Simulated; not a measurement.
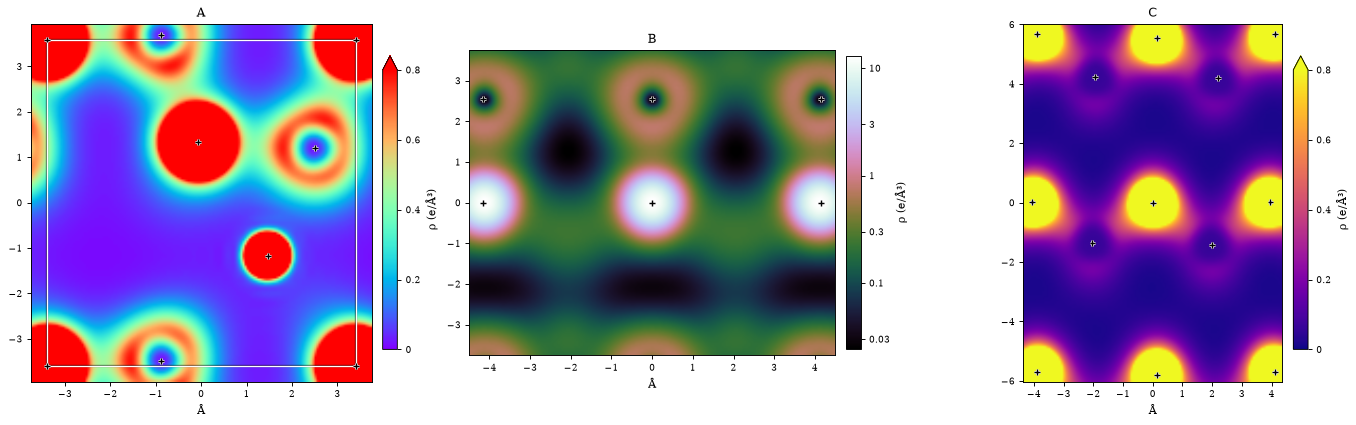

The valence pseudo-density of 3 systems, each on a plane through atoms (crosses mark nuclei in the plane).

These are results of DFT PBEsol, scalar-relativistic, plane waves, PAW, not measurements.

System 1: InP, the (100) plane of the conventional cell. Space group P6₃mc; a cell that goes back to a database of computed crystals (as listed there, or changed since), not necessarily the ambient phase.

```
CELL_PARAMETERS angstrom
4.14869 0.00000 0.00000
-2.07434 3.59287 0.00000
0.00000 0.00000 6.81099
ATOMIC_POSITIONS crystal
In 0.66667 0.33333 0.50022
In 0.33333 0.66667 0.00022
P 0.66667 0.33333 0.87478
P 0.33333 0.66667 0.37478
```

System 2: LiIn6P6 (cell charge +1, with a compensating background) (cell with a defect), the (001) plane of the calculation cell. 

```xyz
13
Lattice="0.0000 0.0000 6.8110 0.0000 7.1857 0.0000 -6.2230 -3.5929 0.0000" Properties=species:S:1:pos:R:3 pbc="T T T"
In   -2.1151    1.2192    3.5495
In   -4.1403   -2.3737    3.5494
In   -0.0162    4.7695    3.5493
In   -4.0618    2.3431    0.0764
In   -0.0161    2.5215    0.0764
In   -2.1934   -1.2498    0.0764
P    -2.0212    1.1650    6.0779
P    -4.2339   -2.4279    6.0777
P    -0.0161    4.8777    6.0776
P    -4.1799    2.4113    2.6470
P    -0.0162    2.3852    2.6470
P    -2.0755   -1.1816    2.6470
Li   -0.0161    0.0073    1.6133
```

System 3: Al8As8H (cell charge +1, with a compensating background) (cell with a defect), the (101̄) plane of the calculation cell. 

```xyz
17
Lattice="0.0000 5.6758 -5.6758 5.6758 5.6758 0.0000 5.6758 0.0000 -5.6758" Properties=species:S:1:pos:R:3 pbc="T T T"
Al    2.8535    2.8177   -5.6408
Al    5.7478    5.7490   -5.6083
Al    3.0712    5.7947   -8.2823
Al    5.6135    8.3282   -8.4663
Al    0.0347    2.8175   -2.8275
Al    2.8756    5.6035   -2.8036
Al    5.6930   11.1868   -5.6585
Al    2.8822    8.3242   -5.7455
As    1.3577    1.2984   -1.4270
As    4.2617    4.1411   -1.4142
As    1.4636    4.2058   -4.2145
As    4.2751    7.0626   -4.1883
As    4.2557    1.3027   -4.3150
As    6.9586    3.9397   -4.3966
As    4.3829    4.2134   -6.9714
As    7.1700    7.0634   -7.0771
H     8.0604    9.9201   -8.9985
```

**Match each panel to its system.**

Panel A is system 2, LiIn6P6: the plane holds In, P and Li. In–P (2.49 Å): ρ is about 0.49 e/Å³ halfway. Panel B is system 1, InP: the plane holds In and P. In–P (2.55 Å): ρ at the midpoint is about 0.44 e/Å³. Panel C is system 3, Al8As8H: the plane holds Al and As.

Wall-clock times: PBEsol relaxation (2 runs, 13 to 17 atoms), 14 to 46 s each on 4 threads of Intel Xeon Platinum 8581C (Emerald Rapids); PBEsol cell relaxation (4 atoms), 73 s on one thread of AMD EPYC 7R43 (Zen 3). Launch command of the longest: `dft run input.yaml --threads 1 --pin off --max-ram 2560MiB --backend cpu --events-out ev --progress --plain --runs-dir out`. The times give a sense of scale, and aren't a controlled comparison. The hosts were shared, so the times are rough. The program was a development build.
